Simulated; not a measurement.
Input file:

```
crystal:
  lattice:
    - [3.888, 0.0, 0.0]
    - [0.0, 3.888, 0.0]
    - [0.0, 0.0, 9.881]
  atoms:
    - { symbol: "Y", position: [0.5, 0.0, 0.23757] }
    - { symbol: "Y", position: [0.0, 0.5, 0.76243] }
    - { symbol: Cu, position: [0.0, 0.0, 0.5] }
    - { symbol: Cu, position: [0.5, 0.5, 0.5] }
    - { symbol: As, position: [0.0, 0.0, 0.0] }
    - { symbol: As, position: [0.5, 0.5, 0.0] }
    - { symbol: As, position: [0.0, 0.5, 0.33914] }
    - { symbol: As, position: [0.5, 0.0, 0.66086] }
basis:
  ecutwfc: 420
  fft_grid_basis: typed
kpoints:
  mp_grid: { grid: [10, 10, 4] }
hamiltonian:
  xc: pbe
  pseudopotentials: { kind: paw }
scf:
  occupations: { method: gaussian, width: 0.05 }
output:
  forces: true
  stress: true
  eigenvalues: true
  bader: true
  write_density: true
  volumetric_format: npy
  elf: true
```

Launched as:

```sh
dft run input.yaml --threads 2 --pin off --max-ram 4096MiB --backend cpu --events-out ev --progress --plain --runs-dir out
```

The picture shows the conventional cell (a = 3.89 Å, b = 3.89 Å, c = 9.88 Å, α = 90.00°, β = 90.00°, γ = 90.00°).

Space group P4/nmm.

All numbers below come from DFT PBE, scalar-relativistic, plane waves, PAW.

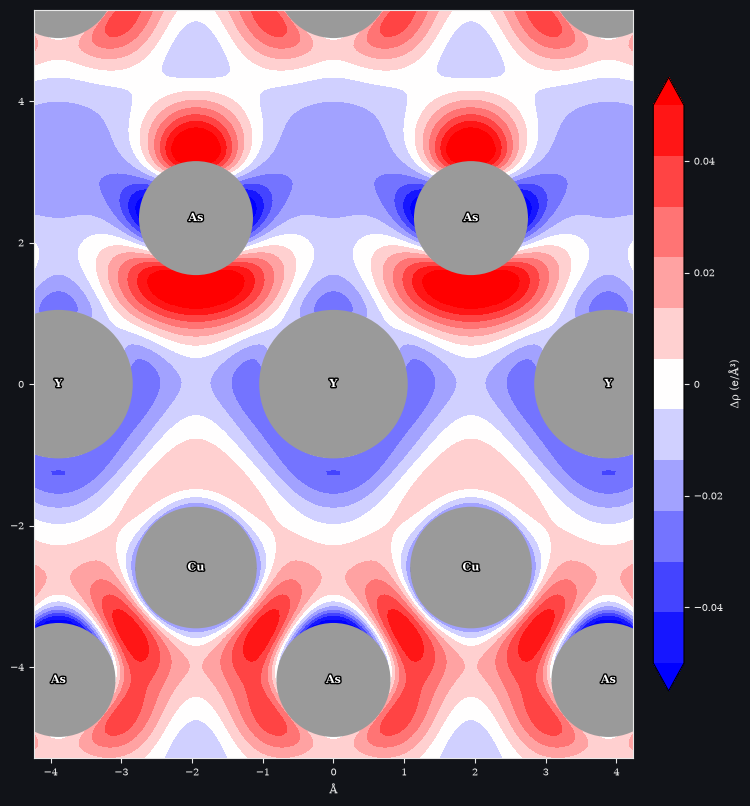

YCuAs2. Deformation density (self-consistent density less superposed neutral spherical atoms): a map on the (010) plane of the conventional cell, with grey discs over the atomic cores. Cores are masked to 1.0 Å (Y), 0.9 Å (Cu) and 0.8 Å (As).

Core electrons are frozen (PAW), so the fields are smoothed inside the atomic spheres.

**Where does charge go when the atoms form this crystal?**

As–Cu (2.51 Å): Δρ is +0.05 e/Å³ at the midpoint.
Cu–Cu (2.75 Å): Δρ is +0.02 e/Å³ at the midpoint (this contact isn't in the plane drawn).
As–As (2.75 Å): Δρ is +0.03 e/Å³ at the midpoint (this contact isn't in the plane drawn).
As–Y (2.93 Å): Δρ is +0.03 e/Å³ at the midpoint (this contact isn't in the plane drawn).
Over the whole cell, outside the masked cores, the largest gain, 0.07 e/Å³, lies 0.9 Å from an arsenic nucleus, and the largest loss lies at the edge of the masked core of As.
In all about 0.19 e an atom is rearranged against the free atoms.
Bader charges: Y +1.65, Cu +0.05 and As −1.08 to −0.62 e.

**Metal or insulator at this level?**

It is metallic at this level of theory.

Cost: the run behind this (8 atoms in its input) took 84 s on 2 threads of Arm Neoverse N1, with a peak memory of 0.76 GiB. The host was shared, and the program was a development build.
